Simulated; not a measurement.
```xyz
6
Lattice="3.2307 0.0000 0.0000 -1.6154 2.7979 0.0000 0.0000 0.0000 13.0957" Properties=species:S:1:pos:R:3 pbc="T T T"
Mo    0.0000    1.8653    3.2739
Mo    1.6154    0.9326    9.8218
Se    0.0000    1.8653    7.9968
Se    1.6154    0.9326    1.4489
Se    0.0000    1.8653   11.6468
Se    1.6154    0.9326    5.0989
```

Space group P6₃/mmc; a point of a scan over the structure, not its minimum; changed on purpose from its base cell (shift of Se3 along [0 0 1], its symmetry partners moved alike: -0.100 A in the relaxed cell; c/a of the conventional cell at fixed volume 4.0535); not relaxed (largest force 1.9 eV/Å); computed pressure about −8 GPa in this cell; computed without spin polarisation; PAW files of the earlier set (soft_1).

Method: DFT PBE+D3(BJ), scalar-relativistic, plane waves, PAW.

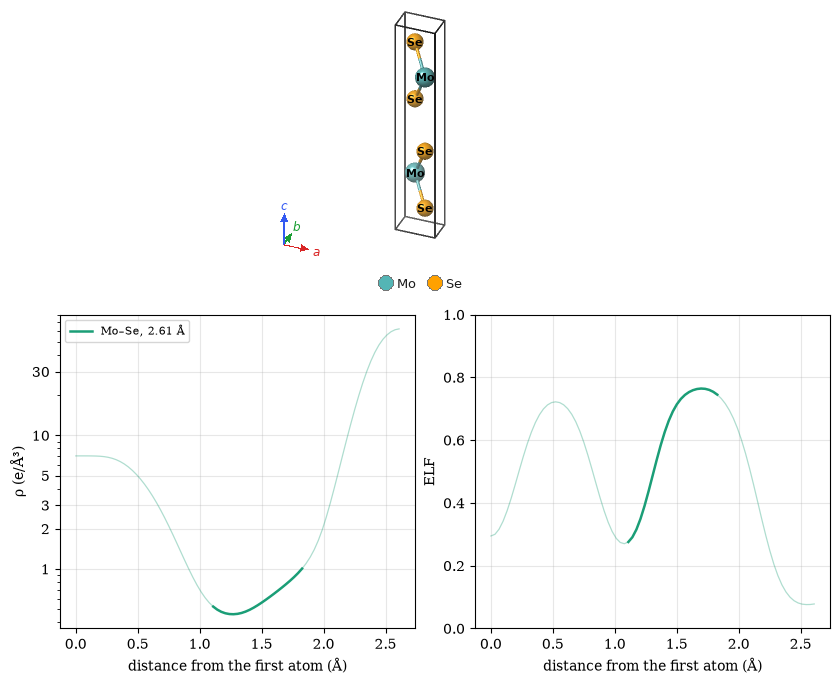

MoSe₂. Valence charge density (pseudo) and ELF along straight lines between neighbouring atoms. Thin, pale parts lie inside the atomic spheres. The structure is drawn too.

In a PAW calculation such maps are meaningful between the atoms, not at the nuclei.

What can be read from the curves?

Mo–Se (2.61 Å): ρ is about 0.46 e/Å³ halfway; the ELF is about 0.50 at the midpoint.

The PBE+D3(BJ) single point behind this (6 atoms in its input) needed 11 s on 2 threads of Arm Neoverse N1, with a peak memory of 0.46 GiB. Launch command: `dft run input.yaml --threads 2 --pin off --max-ram 4096MiB --backend cpu --events-out ev --progress --plain --runs-dir out`. The host was shared, so the time is rough. The program was a development build.
